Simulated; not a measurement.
# CdO2: what the fields show

```
Cd O
1.0
    -5.42934    0.00000    0.00000
     0.00000   11.90463    0.00000
     2.44315    0.00000   -2.71491
Cd O
4 8
Direct
  0.53009 0.35329 0.06101
  0.03009 0.85329 0.06101
  0.53009 0.64671 0.06101
  0.03009 0.14671 0.06101
  0.53887 0.23856 0.57651
  0.03887 0.73856 0.57651
  0.53887 0.76144 0.57651
  0.03887 0.26144 0.57651
  0.83167 0.50000 0.17526
  0.33167 0.00000 0.17526
  0.95340 0.00000 0.36971
  0.45340 0.50000 0.36971
```

Space group Cm; a structure from a database of computed crystals, not necessarily the ambient phase; not relaxed (largest force 1.9 eV/Å); computed pressure about −9 GPa in this cell.

These are results of an electronic-structure code, Kohn-Sham DFT of a periodic cell, PBEsol, built-in PAW, not measurements.

The density is the valence pseudo-density of a PAW calculation; it isn't the true density close to the nuclei.

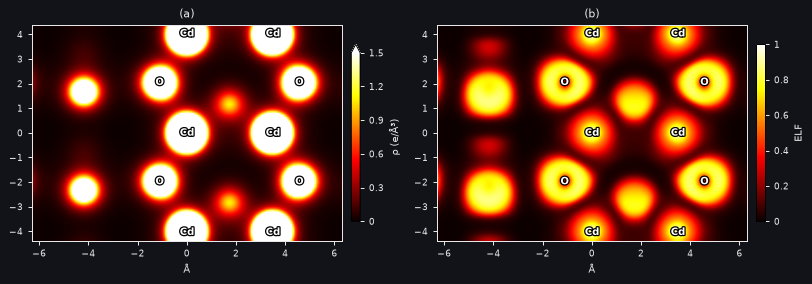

Figure 1. (a) valence pseudo-density; (b) ELF on the (101̄) plane of the conventional cell.

What do the fields say about this system?

- The plane passes through Cd and O nuclei.
- Atoms just off the plane (O, 0.4 Å away) can leave unmarked features too.
- Cd–O (2.26 Å): the density is about 0.43 e/Å³ at the midpoint; the ELF peaks at about 0.80 in the valence shell of O, 0.6 Å from its nucleus, and drops to about 0.10 between the two atoms (no shared electron pair shows on this line).
- Cd–O (2.33 Å): the density is about 0.37 e/Å³ at the midpoint; the ELF is about 0.10 at the midpoint: no localised pair shows between them.
- Between the atoms the lowest density in this plane is 0.01 e/Å³.
- The ELF also peaks beside O, away from the bonds: lone-pair regions.
- The features right at Cd lie inside the PAW spheres, where the map follows smoothed inner orbitals and isn't to be read closely.

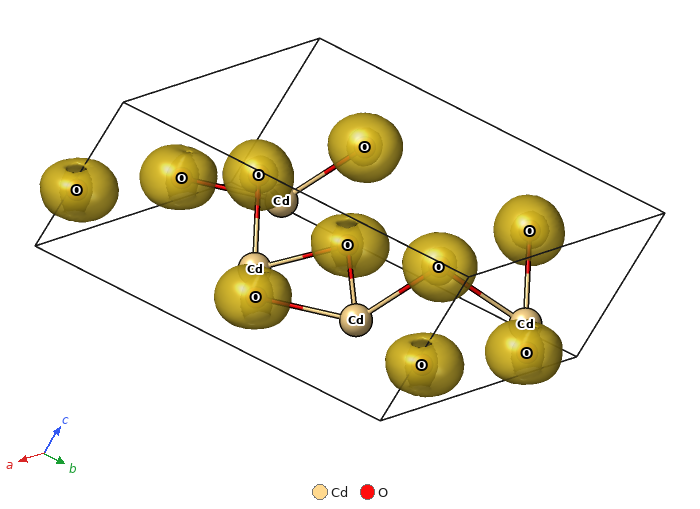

Figure 2. Isosurface of the ELF at 0.75 (yellow), seen at an oblique angle. Core shells and regions of very low density are left out. Sticks mark near contacts.

Where are the electrons localised?

At this value the surface marks out eight regions wrapped around O (the valence shell of each), counted in one cell of 12 atoms. Regions shared between cells count once. Along the contacts the grid gives the following. Cd–O (2.23 Å): the ELF peaks at about 0.85 in the valence shell of O, 0.6 Å from its nucleus, and drops to about 0.10 between the two atoms (no localised pair shows between them). Cd–O (2.30 Å): the ELF peaks at about 0.85 in the valence shell of O, 0.6 Å from its nucleus, and drops to about 0.10 between the two atoms; no localised pair shows between them.

Metal or insulator at this level of theory?

It has no gap at the Fermi level at this level of theory.

Cost: a run of the PBEsol single point behind this (6 atoms in its input) needed 39 s of wall time on one thread of Intel Xeon at 2.3 GHz, with a peak memory of 0.61 GiB. Launch command: `dft run input.yaml --threads 1 --pin off --max-ram 3584MiB --backend cpu --events-out ev --progress --plain --runs-dir out`. The host was shared with other jobs. The program was a development build.
